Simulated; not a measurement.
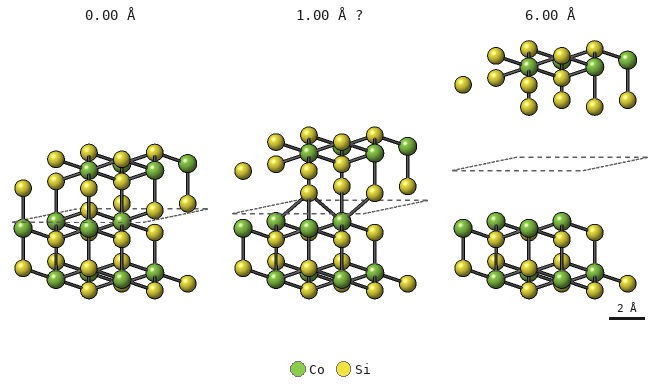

A scan of crystalline CoSi$_{2}$ (Fm-3m): the crystal is pulled apart rigidly along the normal of the (1 1 1) plane of the conventional cell, at a cut between a plane of Co below and one of Si above, 0.77 Å apart. One cut stands in each cell, which starts 9.3 Å high; nothing is relaxed, and the dashed outline marks the cut. The picture is a ball-and-stick view of the layers on both sides of the cut, seen from the side, nearly along the cut plane.

Method: DFT PBE, scalar-relativistic, plane waves, PAW. (plane-wave cutoff 420 eV; k-point mesh 14 × 14 × 5; occupations gaussian; smearing width 0.15 eV; no spin polarisation). Energies (free energies at the smearing named) are counted from the relaxed crystal.

```tsv
opening (Å)	ΔE per area (J/m²)
0.00	0.000
0.50	1.012
1.00	?
2.00	4.191
3.00	4.740
6.00	4.912
```

### Fill in the missing row.

A straight line between the two neighbours gives 2.072 J/m². A cubic through the four nearest rows (0.00, 0.50, 2.00, 3.00) gives, with Lagrange weights, (−0.3333)(0.000) + (1.0667)(1.012) + (0.3333)(4.191) + (−0.0667)(4.740) = 2.160 J/m². The calculation gives 2.420 J/m², so the cubic is 0.260 J/m² too low and the straight line 0.348 J/m² too low, as the curve bends downwards here.

The whole profile:

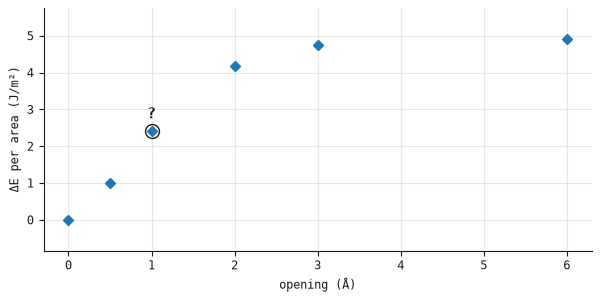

Limits of the set-up: an element that often carries a moment was run without spin polarisation.

Time and hardware: 6 of the runs behind this (PBE single point; inputs of 9 atoms) took 20 to 47 s of wall time each (median 31 s), on 2 threads of AMD EPYC 7R43 (Zen 3). Launch command: `dft run input.yaml --threads 2 --pin off --max-ram 5120MiB --backend cpu --events-out ev --progress --plain --runs-dir out`. The hosts were shared with other jobs. The program was a development build.
